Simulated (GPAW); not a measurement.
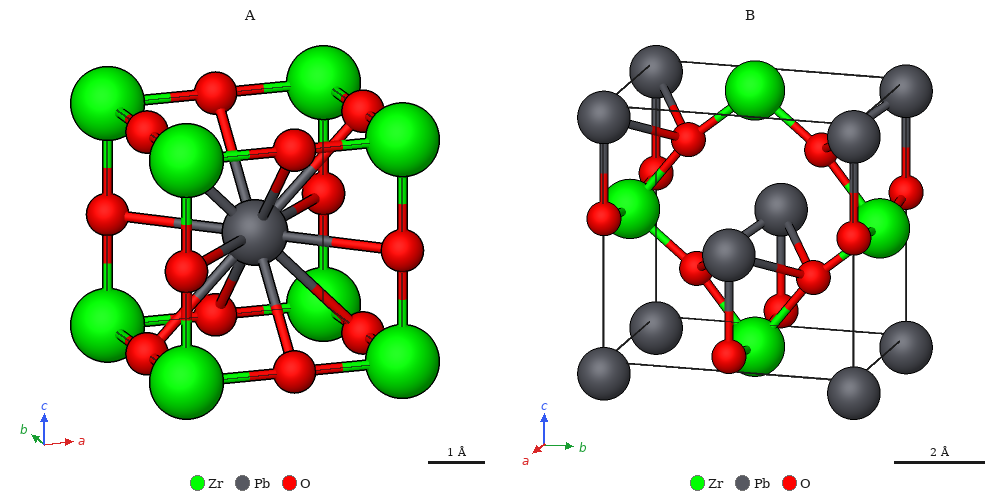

Two structures of ZrPbO₃, each relaxed (cell and atoms) at zero pressure; conventional cells in solid outline, small ones repeated, each panel with its own scale. Alike in all runs: GPAW 26.7.0; functional PBEsol; dispersion D4; potentials PAW data sets generated in the run's folder for this functional; cutoff 800 eV; occupations fermi-dirac, width 0.05 eV; no spin polarisation; no spin-orbit coupling.

Give the type and space group of each panel.

Answer. A: cubic perovskite, Pm-3m; B: 10 atoms a cell on a base-centred orthorhombic lattice, Amm2.

Which of these is lowest in energy, and how far above it do the others lie?

Answer. B, then A (+41 meV/atom), static energies at zero smearing.

Collect the results in a table.

Answer.
| panel | space group | E − E(lowest) (meV/atom) | volume (Å³/atom) |
| --- | --- | --- | --- |
| B | Amm2 | 0 | 14.2 |
| A | Pm-3m | 41 | 14.0 |

The starts are database entries or structure types tried for this composition, and the most stable form need not be among them. Approximate functionals can misorder forms that lie within a few tens of meV/atom, as they do the rutile and anatase forms of TiO₂.

Caveat: the grids may change between steps; spin-orbit coupling is left out, which matters for Pb, in volumes and forces too.

Timing: of two timed runs behind this (PBEsol+D4 cell relaxation; inputs of 5 atoms), the shorter needed 4.5 min of wall time and the longer 20 min, on one thread of Arm Neoverse V1. The hosts were shared with other jobs.
